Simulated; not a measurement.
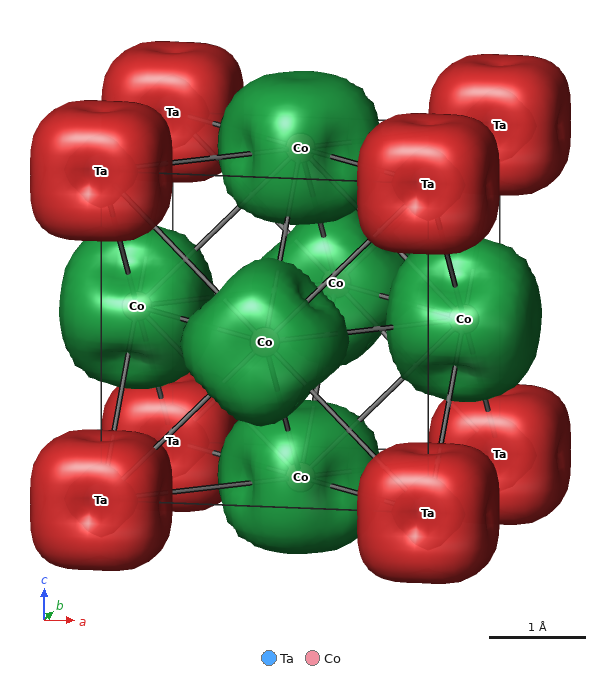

*TaCo$_{3}$. Isosurfaces of the magnetisation density (up minus down) at +0.04 (green) and −0.04 e/Å³ (red), seen slightly off an axis. Sticks mark near contacts.*

Space group Pm-3m; changed on purpose from its base cell (volume × 0.91); computed pressure about 29 GPa in this cell; spin-polarised.

These are results of DFT r2SCAN, scalar-relativistic, plane waves, PAW, not measurements.

In a PAW calculation such maps are meaningful between the atoms, not at the nuclei.

```
Ta Co
1.0
     3.50682    0.00000    0.00000
     0.00000    3.50682    0.00000
     0.00000    0.00000    3.50682
Ta Co
1 3
Direct
  0.00000 0.00000 0.00000
  0.00000 0.50000 0.50000
  0.50000 0.00000 0.50000
  0.50000 0.50000 0.00000
```

**Where is the spin, and how is it ordered?**

The largest spin moments sit on Co: +0.8 μB (×3) in one cell of 4 atoms, with smaller moments on other sites: Ta (up to −0.21 μB): parallel moments on the main sites in this solution. The cell of the calculation (4 atoms) carries 1.7 μB of net spin moment.

Timing: the r2SCAN single point behind this (4 atoms in its input) took 63 s on one thread of virtual AMD Turin (Zen 5), with a peak memory of 0.71 GiB. Launch command: `dft run input.yaml --threads 1 --pin off --max-ram 2560MiB --backend cpu --events-out ev --progress --plain --runs-dir out`. The host was shared with other jobs. The program was a development build.
